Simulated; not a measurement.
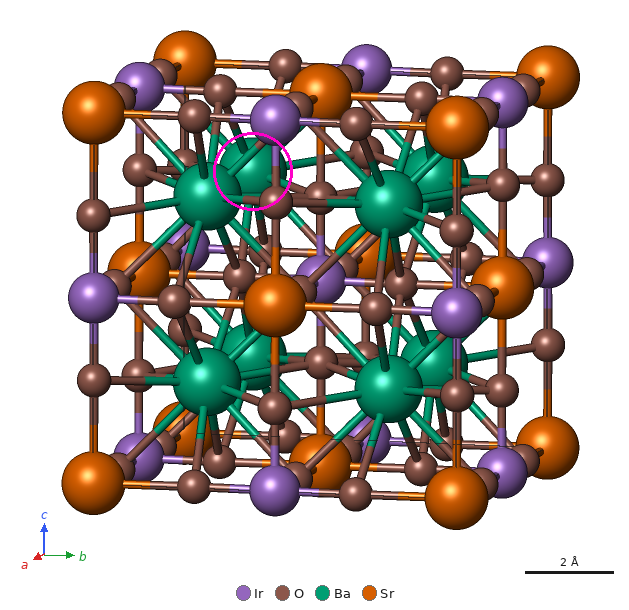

A ball-and-stick rendering, viewed slightly off an axis. The parallelepiped is the drawn cell (a repeat of the simulation cell).

Bonding distances used: Ba–O up to 3.65 Å, Ir–O up to 2.38 Å, O–Sr up to 2.97 Å (cut-off distances).

The composition is Ba$_{2}$SrIrO$_{6}$.

> Which atoms are bonded to Ir?

Each Ir has six O in an octahedral arrangement at about 1.9 Å.

> How do the bonded atoms link up through the crystal?

With all bonds counted the structure is a three-dimensional framework. Leaving out the bonds to Ba and Sr, what remains is separate IrO6 groups.

> Which ideal structure underlies this cell?

Strictly the space group is R-3m (No. 166, within 0.01 Å). It is a distorted form of a face-centred cubic structure, space group Fm-3m (No. 225) within 0.25 Å: double perovskite (elpasolite, K₂NaAlF₆ type).

The geometry is that of a measured structure from the Crystallography Open Database, scaled to 98.1 % of the listed volume, without relaxation. It was the input of a calculation with the program.

Run time: the run behind this (10 atoms in its input) took 48 s on 2 threads (processor not recorded). The program was a development build.
